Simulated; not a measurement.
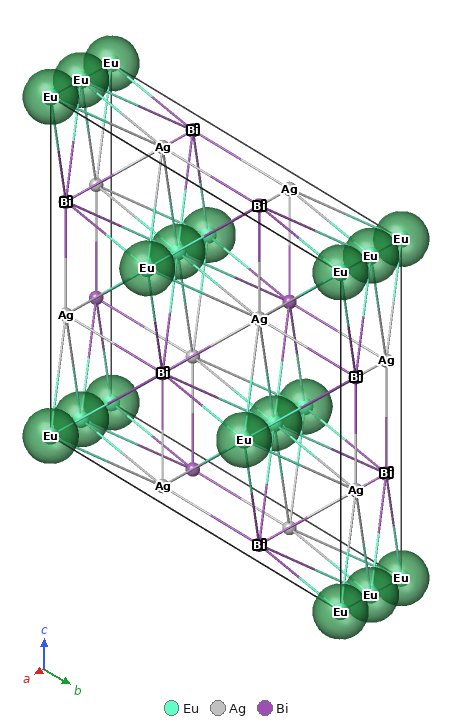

Figure 1: EuAgBi. Isosurfaces of the spin density at +1 (green) and −1 e/Å³ (red), seen slightly off an axis. Sticks mark near contacts.

Space group P6₃/mmc; no Hubbard U on the f states and no spin–orbit coupling; spin-polarised.

Computed with an electronic-structure code, DFT PBEsol, scalar-relativistic, plane waves, PAW.

The density is the valence pseudo-density of a PAW calculation; it isn't the true density close to the nuclei.

**Describe the spin distribution.**

The largest spin moments sit on Eu: +6.9 μB (×6) in one cell of 18 atoms: parallel moments (a ferromagnetic arrangement) in this solution. The cell of the calculation (18 atoms) carries 42.0 μB of net spin moment. Only one sign reaches the isovalue.

Run time: the PBEsol single point behind this (18 atoms in its input) took 33 s on 8 threads of Arm Neoverse V1, with a peak memory of 3.5 GiB. The host was shared, so the time is rough. The program was a development build.
